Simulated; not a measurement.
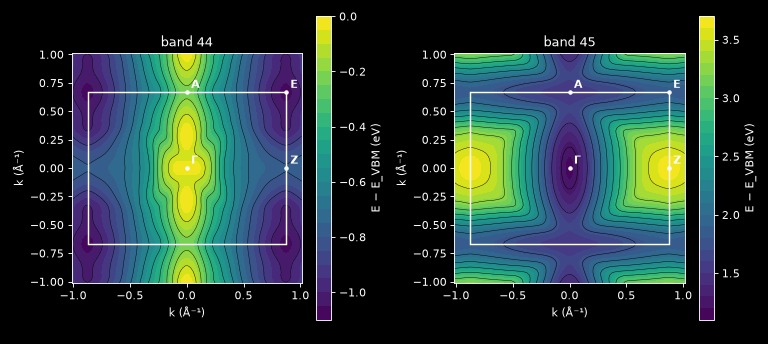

Two bands of HfS3 (space group P2_1/m, No. 11) over the plane through Γ, Z and A: the highest mostly filled and the lowest mostly empty one.

All numbers here come from DFT PBE, scalar-relativistic, plane waves, PAW; levels and slopes on a dense k mesh at the converged density. No spin polarisation. k mesh for the levels: 16×22×10. Unrelaxed database geometry (largest force 0.5 eV/Å). The cell comes from a database of computed structures, not from a measurement.

**Give both levels and their distance at the named points.**

| point | lower band (eV) | upper band (eV) | distance (eV) |
| --- | --- | --- | --- |
| Γ | −0.01 | 1.17 | 1.18 |
| Z | −0.80 | 3.66 | 4.46 |
| A | −0.22 | 1.50 | 1.72 |
| E | −1.07 | 1.86 | 2.93 |

**Where are the band edges of the whole zone?**

The valence band has two equivalent maxima on the Y–Γ line, principal masses 0.30, 1.33 and 3.91 mₑ; the conduction band has one minimum at B, principal masses 0.27, 1.01 and 4.23 mₑ. The gap is indirect, 1.10 eV at this level of theory (semilocal functionals give gaps that are too small, and can reorder valleys that lie close). It is nearly direct: the smallest vertical gap, at B, is only 1.13 eV, so the kind of gap isn't settled at this level. Another valley lies within 0.05 eV of an edge.

Spin-orbit coupling, left out here, can change the gap, its kind, the place of the band edges and the masses, since the compound holds Hf.

The run behind this (8 atoms in its input) took 2.3 min (wall time) on 2 threads of Intel Xeon 6975P-C (Granite Rapids), with a peak memory of 3.4 GiB. Launch command: `dft run input.yaml --threads 2 --pin off --max-ram 5120MiB --backend cpu --events-out ev --progress --plain --runs-dir out`. The host was shared with other jobs. The program was a development build.
